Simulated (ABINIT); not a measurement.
**Run report: ZrS, phonon bands calculation (part 1 of 4)**

System: ZrS (Fm-3m, 2 atoms in the cell).
Method: Kohn-Sham DFT of a periodic cell, LDA, HGH LDA, no spin polarisation (ABINIT 10.8.3).

The structure derives from an entry of the Crystallography Open Database.

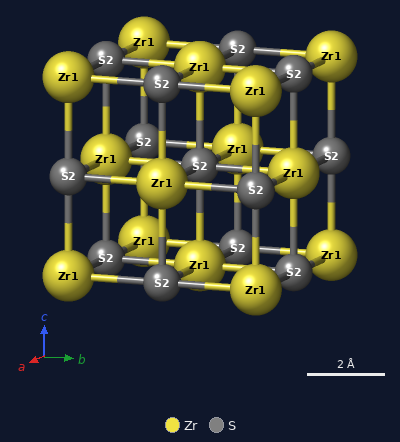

Figure 1. The input geometry (ball-and-stick view of the cell 4 times as large as that of the calculation, set on its symmetry axes, seen slightly off an axis; atoms are numbered from 1 in the order of the input).

## The input
```
ndtset 4

pp_dirpath "./"
pseudos "Zr.hgh, S.hgh"

acell 3*1.0
rprim
     0.0000000000     4.9605310771     4.9605310771
     4.9605310771     0.0000000000     4.9605310771
     4.9605310771     4.9605310771     0.0000000000
ntypat 2
znucl 40 16
natom 2
typat 1 2
xred
            0.0            0.0            0.0
            1/2            1/2            1/2

ecut 598.650497 eV

ngkpt 4 4 4
nshiftk 4
shiftk
     0.5000000000     0.5000000000     0.5000000000
     0.5000000000     0.0000000000     0.0000000000
     0.0000000000     0.5000000000     0.0000000000
     0.0000000000     0.0000000000     0.5000000000

ixc 7

nband 13
occopt 3
tsmear 0.05 eV

nstep 80

prteig 0
prtebands 0
prtwf 0
prtden 0
prtpot 0

kptopt1 1
tolvrs1 1.0e-15
prtwf1 1
tolwfr1 1.0e-14
nbdbuf1 4
nline1 6

rfphon2 1
rfatpol2 1 2
rfdir2 1 1 1
getwfk2 1
kptopt2 2
nqpt2 1
qpt2 0.0 0.0 0.0
tolvrs2 1.0e-8

rfphon3 1
rfatpol3 1 2
rfdir3 1 1 1
getwfk3 1
kptopt3 3
nqpt3 1
qpt3 1/2 0.0 0.0
tolvrs3 1.0e-8

rfphon4 1
rfatpol4 1 2
rfdir4 1 1 1
getwfk4 1
kptopt4 3
nqpt4 1
qpt4 1/2 1/2 0.0
tolvrs4 1.0e-8
```

## File mrgddb.in
```
merged_DDB
ZrS
4
runo_DS1_DDB
runo_DS2_DDB
runo_DS3_DDB
runo_DS4_DDB
```

## File anaddb.abi
```
ddb_filepath "merged_DDB"
output_file "anaddb.abo"
outdata_prefix "ana"
asr 1
chneut 0
dipdip 0
dieflag 0
enunit 0
ifcflag 1
brav 1
ngqpt 2 2 2
nqshft 1
q1shft 0.0 0.0 0.0
nqpath 10
ndivsm 6
qpath
     0.0000000000     0.0000000000     0.0000000000
     0.5000000000     0.0000000000     0.5000000000
     0.5000000000     0.2500000000     0.7500000000
     0.3750000000     0.3750000000     0.7500000000
     0.0000000000     0.0000000000     0.0000000000
     0.5000000000     0.5000000000     0.5000000000
     0.6250000000     0.2500000000     0.6250000000
     0.5000000000     0.2500000000     0.7500000000
     0.5000000000     0.5000000000     0.5000000000
     0.3750000000     0.3750000000     0.7500000000
prtdos 2
ng2qpt 20 20 20
dosdeltae 2.0e-5
```

Hardware: 1 thread of Arm Neoverse V1, 24 GiB of memory available, shared host.

Command:
```bash
abinit run.abi > log 2>&1
mrgddb < mrgddb.in > mrgddb.log 2>&1
anaddb anaddb.abi > anaddb.log 2>&1
```

## Output
```
.Version 10.8.3 of ABINIT
 DATASET    1 : space group Fm -3 m (#225); Bravais cF (face-center cubic)
================================================================================
 Values of the parameters that define the memory need for DATASET  1.
     intxc =       0    ionmov =       0      iscf =       7    lmnmax =       7
     lnmax =       7     mgfft =      30  mpssoang =       3    mqgrid =    3001
     natom =       2  nloc_mem =       1    nspden =       1   nspinor =       1
    nsppol =       1      nsym =      48    n1xccc =       0    ntypat =       2
    occopt =       3   xclevel =       1
       mpw =        1217          nfft =       27000          nkpt =          10
================================================================================
================================================================================

 DATASET    2 : space group Fm -3 m (#225); Bravais cF (face-center cubic)
================================================================================
 Values of the parameters that define the memory need for DATASET  2 (RF).
     intxc =       0      iscf =       7    lmnmax =       7     lnmax =       7
     mgfft =      30  mpssoang =       3    mqgrid =    3001     natom =       2
  nloc_mem =       1    nspden =       1   nspinor =       1    nsppol =       1
      nsym =      48    n1xccc =       0    ntypat =       2    occopt =       3
   xclevel =       1
      nfft =       27000          nkpt =         128
================================================================================
================================================================================

 DATASET    3 : space group Fm -3 m (#225); Bravais cF (face-center cubic)
================================================================================
 Values of the parameters that define the memory need for DATASET  3 (RF).
     intxc =       0      iscf =       7    lmnmax =       7     lnmax =       7
     mgfft =      30  mpssoang =       3    mqgrid =    3001     natom =       2
  nloc_mem =       1    nspden =       1   nspinor =       1    nsppol =       1
      nsym =      48    n1xccc =       0    ntypat =       2    occopt =       3
   xclevel =       1
      nfft =       27000          nkpt =         256
================================================================================
================================================================================

 DATASET    4 : space group Fm -3 m (#225); Bravais cF (face-center cubic)
================================================================================
 Values of the parameters that define the memory need for DATASET  4 (RF).
     intxc =       0      iscf =       7    lmnmax =       7     lnmax =       7
     mgfft =      30  mpssoang =       3    mqgrid =    3001     natom =       2
  nloc_mem =       1    nspden =       1   nspinor =       1    nsppol =       1
      nsym =      48    n1xccc =       0    ntypat =       2    occopt =       3
   xclevel =       1
      nfft =       27000          nkpt =         256
================================================================================
================================================================================

--------------------------------------------------------------------------------
------------- Echo of variables that govern the present computation ------------
--------------------------------------------------------------------------------
 -outvars: echo values of preprocessed input variables --------
            acell      1.0000000000E+00  1.0000000000E+00  1.0000000000E+00 Bohr
              amu      9.12240000E+01  3.20660000E+01
             ecut      2.20000000E+01 Hartree
           getwfk1          0
           getwfk2          1
           getwfk3          1
           getwfk4          1
              ixc           7
           jdtset        1    2    3    4
                       outvar_i_n : Printing only first  50 k-points.
           kptopt1          1
           kptopt2          2
           kptopt3          3
           kptopt4          3
         kptrlatt        4   -4    4     -4    4    4     -4   -4    4
          kptrlen      3.96842486E+01
            natom           2
            nband1         13
            nband2         13
            nband3         13
            nband4         13
           nbdbuf1          4
           nbdbuf2          2
           nbdbuf3          2
           nbdbuf4          2
           ndtset           4
            ngfft          30      30      30
             nkpt1         10
             nkpt2        128
             nkpt3        256
             nkpt4        256
            nline1          6
            nline2          4
            nline3          4
            nline4          4
             nqpt1          0
             nqpt2          1
             nqpt3          1
             nqpt4          1
            nstep          80
             nsym          48
           ntypat           2
                       prtocc : prtvol=0, do not print more k-points.
                       prtocc : prtvol=0, do not print more k-points.
                       prtocc : prtvol=0, do not print more k-points.
           occopt           3
        optdriver1          0
        optdriver2          1
        optdriver3          1
        optdriver4          1
           prtden           0
        prtebands           0
           prteig           0
            prtwf1          1
            prtwf2          0
            prtwf3          0
            prtwf4          0
              qpt1     0.00000000E+00  0.00000000E+00  0.00000000E+00
              qpt2     0.00000000E+00  0.00000000E+00  0.00000000E+00
              qpt3     5.00000000E-01  0.00000000E+00  0.00000000E+00
              qpt4     5.00000000E-01  5.00000000E-01  0.00000000E+00
           rfphon1          0
           rfphon2          1
           rfphon3          1
           rfphon4          1
            rprim      0.0000000000E+00  4.9605310771E+00  4.9605310771E+00
                       4.9605310771E+00  0.0000000000E+00  4.9605310771E+00
                       4.9605310771E+00  4.9605310771E+00  0.0000000000E+00
           shiftk      5.00000000E-01  5.00000000E-01  5.00000000E-01
          spgroup         225
           tolvrs1     1.00000000E-15
           tolvrs2     1.00000000E-08
           tolvrs3     1.00000000E-08
           tolvrs4     1.00000000E-08
           tolwfr1     1.00000000E-14
           tolwfr2     0.00000000E+00
           tolwfr3     0.00000000E+00
           tolwfr4     0.00000000E+00
           tsmear      1.83746611E-03 Hartree
            typat      1  2
                       outvars : Printing only first  50 k-points.
           xangst      0.0000000000E+00  0.0000000000E+00  0.0000000000E+00
                       2.6249999982E+00  2.6249999982E+00  2.6249999982E+00
            xcart      0.0000000000E+00  0.0000000000E+00  0.0000000000E+00
                       4.9605310771E+00  4.9605310771E+00  4.9605310771E+00
             xred      0.0000000000E+00  0.0000000000E+00  0.0000000000E+00
                       5.0000000000E-01  5.0000000000E-01  5.0000000000E-01
            znucl       40.00000   16.00000

================================================================================

 chkinp: Checking input parameters for consistency, jdtset=   1.

 chkinp: Checking input parameters for consistency, jdtset=   2.

 chkinp: Checking input parameters for consistency, jdtset=   3.

 chkinp: Checking input parameters for consistency, jdtset=   4.

================================================================================
== DATASET  1 ==================================================================

--- !DatasetInfo
iteration_state: {dtset: 1, }
dimensions: {natom: 2, nkpt: 10, mband: 13, nsppol: 1, nspinor: 1, nspden: 1, mpw: 1217, }
cutoff_energies: {ecut:  22.0, pawecutdg:  -1.0, }
electrons: {nelect:   1.00000000E+01, charge:   0.00000000E+00, occopt:   3.00000000E+00, tsmear:   1.83746611E-03, }
meta: {optdriver: 0, ionmov: 0, optcell: 0, iscf: 7, paral_kgb: 0, }
...

 Exchange-correlation functional for the present dataset will be:
  LDA: Perdew-Wang 92 LSD fit to Ceperley-Alder data - ixc=7
  J.P.Perdew and Y.Wang, PRB 45, 13244 (1992)

 Real(R)+Recip(G) space primitive vectors, cartesian coordinates (Bohr,Bohr^-1):
 R(1)=  0.0000000  4.9605311  4.9605311  G(1)= -0.1007957  0.1007957  0.1007957
 R(2)=  4.9605311  0.0000000  4.9605311  G(2)=  0.1007957 -0.1007957  0.1007957
 R(3)=  4.9605311  4.9605311  0.0000000  G(3)=  0.1007957  0.1007957 -0.1007957
 Unit cell volume ucvol=  2.4412627E+02 bohr^3
 Angles (23,13,12)=  6.00000000E+01  6.00000000E+01  6.00000000E+01 degrees

 getcut: wavevector=  0.0000  0.0000  0.0000  ngfft=  30  30  30
         ecut(hartree)=     22.000   => boxcut(ratio)=   2.02761

--- Pseudopotential description ------------------------------------------------
- pspini: atom type   1  psp file is ./Zr.hgh
  40.00000   4.00000     10605                znucl, zion, pspdat
    3    1    2    0      2001   0.00000      pspcod,pspxc,lmax,lloc,mmax,r2well

 pspatm : COMMENT -
  the projectors are not normalized,
  so that the KB energies are not consistent with
  definition in PRB44, 8503 (1991).
  However, this does not influence the results obtained hereafter.

- pspini: atom type   2  psp file is ./S.hgh
  16.00000   6.00000     10605                znucl, zion, pspdat
    3    1    1    0      2001   0.00000      pspcod,pspxc,lmax,lloc,mmax,r2well

 pspatm : COMMENT -
  the projectors are not normalized,
  so that the KB energies are not consistent with
  definition in PRB44, 8503 (1991).
  However, this does not influence the results obtained hereafter.

   7.93918027E+01                                ecore*ucvol(ha*bohr**3)
--------------------------------------------------------------------------------

================================================================================

--- !BeginCycle
iteration_state: {dtset: 1, }
solver: {iscf: 7, nstep: 80, nline: 6, wfoptalg: 0, }
tolerances: {tolwfr: 1.00E-14, tolvrs: 1.00E-15, }
...

     iter   Etot(hartree)      deltaE(h)  residm     vres2
 ETOT  1  -13.388966627766    -1.339E+01 8.557E-03 9.813E+01
 ETOT  2  -13.418993978889    -3.003E-02 1.597E-06 2.530E+01
 ETOT  3  -13.428044349175    -9.050E-03 2.167E-04 4.202E-01
 ETOT  4  -13.428172759266    -1.284E-04 3.754E-06 9.721E-04
 ETOT  5  -13.428172951677    -1.924E-07 6.646E-09 3.188E-05
 ETOT  6  -13.428172960465    -8.788E-09 2.402E-10 2.731E-08
 ETOT  7  -13.428172960469    -4.382E-12 8.414E-14 3.221E-10
 ETOT  8  -13.428172960470    -1.883E-13 7.759E-15 3.641E-12
 ETOT  9  -13.428172960469     1.705E-13 7.483E-15 5.995E-14
 ETOT 10  -13.428172960469    -3.375E-14 7.545E-15 5.550E-16

 At SCF step   10  max residual=  7.54E-15 < tolwfr=  1.00E-14 AND vres2   =  5.55E-16 < tolvrs=  1.00E-15 =>converged.

 Cartesian components of stress tensor (hartree/bohr^3)
  sigma(1 1)=  4.02802018E-04  sigma(3 2)=  0.00000000E+00
  sigma(2 2)=  4.02802018E-04  sigma(3 1)=  0.00000000E+00
  sigma(3 3)=  4.02802018E-04  sigma(2 1)=  0.00000000E+00

--- !ResultsGS
iteration_state: {dtset: 1, }
comment   : Summary of ground state results
lattice_vectors:
- [  0.0000000,   4.9605311,   4.9605311, ]
- [  4.9605311,   0.0000000,   4.9605311, ]
- [  4.9605311,   4.9605311,   0.0000000, ]
lattice_lengths: [   7.01525,    7.01525,    7.01525, ]
lattice_angles: [ 60.000,  60.000,  60.000, ] # degrees, (23, 13, 12)
lattice_volume:   2.4412627E+02
convergence: {deltae: -3.375E-14, res2:  5.550E-16, residm:  7.545E-15, diffor: null, }
etotal    :  -1.34281730E+01
entropy   :   0.00000000E+00
fermie    :   3.55156812E-01
cartesian_stress_tensor: # hartree/bohr^3
- [  4.02802018E-04,   0.00000000E+00,   0.00000000E+00, ]
- [  0.00000000E+00,   4.02802018E-04,   0.00000000E+00, ]
- [  0.00000000E+00,   0.00000000E+00,   4.02802018E-04, ]
pressure_GPa:  -1.1851E+01
xred      :
- [  0.0000E+00,   0.0000E+00,   0.0000E+00, Zr]
- [  5.0000E-01,   5.0000E-01,   5.0000E-01,  S]
cartesian_forces: # hartree/bohr
- [ -0.00000000E+00,  -0.00000000E+00,  -0.00000000E+00, ]
- [ -0.00000000E+00,  -0.00000000E+00,  -0.00000000E+00, ]
force_length_stats: {min:   0.00000000E+00, max:   0.00000000E+00, mean:   0.00000000E+00, }
...

 Integrated electronic density in atomic spheres:
 ------------------------------------------------
 Atom  Sphere_radius  Integrated_density
    1        2.00000          1.16533006
    2        2.00000          4.03520494
================================================================================

 ----iterations are completed or convergence reached----

 Mean square residual over all n,k,spin=   42.866E-16; max=  75.446E-16
 reduced coordinates (array xred) for    2 atoms
       0.000000000000      0.000000000000      0.000000000000
       0.500000000000      0.500000000000      0.500000000000
 rms dE/dt=  0.0000E+00; max dE/dt=  0.0000E+00; dE/dt below (all hartree)
    1       0.000000000000      0.000000000000      0.000000000000
    2       0.000000000000      0.000000000000      0.000000000000

 cartesian coordinates (angstrom) at end:
    1      0.00000000000000     0.00000000000000     0.00000000000000
    2      2.62499999819660     2.62499999819660     2.62499999819660

 cartesian forces (hartree/bohr) at end:
    1     -0.00000000000000    -0.00000000000000    -0.00000000000000
    2     -0.00000000000000    -0.00000000000000    -0.00000000000000
 frms,max,avg= 0.0000000E+00 0.0000000E+00   0.000E+00  0.000E+00  0.000E+00 h/b
```

Time and hardware: the ABINIT run behind this took 7.5 min of wall time on one thread of Arm Neoverse V1. The machine was shared with other jobs, which can slow a run.
